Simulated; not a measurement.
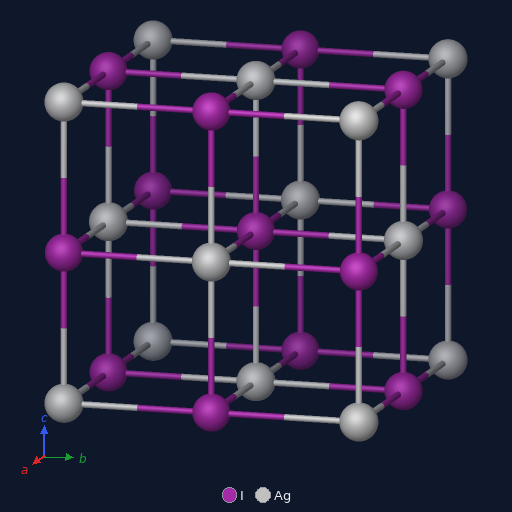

System: AgI, space group Fm-3m (No. 225). The picture shows the conventional cell.

Structure:
```xyz
2
Lattice="0.0000 3.0845 3.0845 3.0845 0.0000 3.0845 3.0845 3.0845 0.0000" Properties=species:S:1:pos:R:3 pbc="T T T"
I     3.0845    3.0845    3.0845
Ag    0.0000    0.0000    0.0000
```

Calculation: plane-wave DFT, no spin polarisation; energies at scaled volumes of the given cell, shape and fractions fixed, counted from the fit's minimum, third-order Birch-Murnaghan fit. Level: PBE.

k mesh 8×8×8; occupations Fermi–Dirac; smearing width 0.05 eV; potentials built-in PAW; wave cutoff 420 eV; density cutoff 1680 eV.

Describe the result: the energy and pressure against volume. The volume takes the values 27.59, 28.17, 28.76, 29.35, 29.93, 30.52, 31.11 Å³/atom.

A third-order Birch–Murnaghan fit gives V0 = 29.19 Å³/atom, B0 = 34.6 GPa and B′ = 5.5. The energy is 10.82 meV/atom at volume 27.59 Å³/atom and 11.83 meV/atom at 31.11 Å³/atom; the lowest computed point is at volume 29.35 Å³/atom (0.09 meV/atom). The pressure falls from 2.29 GPa at volume 27.59 Å³/atom to −1.85 GPa at 31.11 Å³/atom, and changes sign near 29.20 Å³/atom.

```
volume (Å³/atom)  energy (meV/atom)  pressure (GPa)
           27.59              10.82            2.29
           28.17               4.17            1.36
           28.76               0.72            0.54
           29.35               0.09           -0.18
           29.93               1.92           -0.81
           30.52               5.92           -1.36
           31.11              11.83           -1.85
```

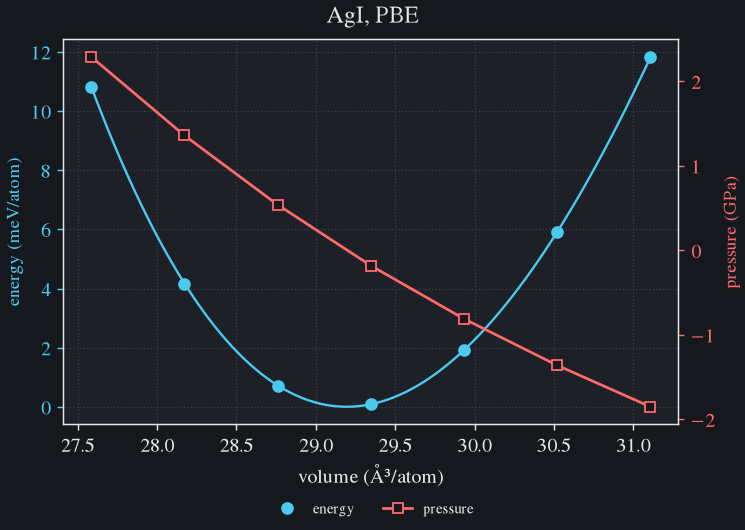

Time and hardware: a run of the PBE equation of state behind this (2 atoms in its input) took 13 s of wall time on one thread of Intel Xeon at 2.3 GHz. The host was shared with other jobs. The program was a development build.
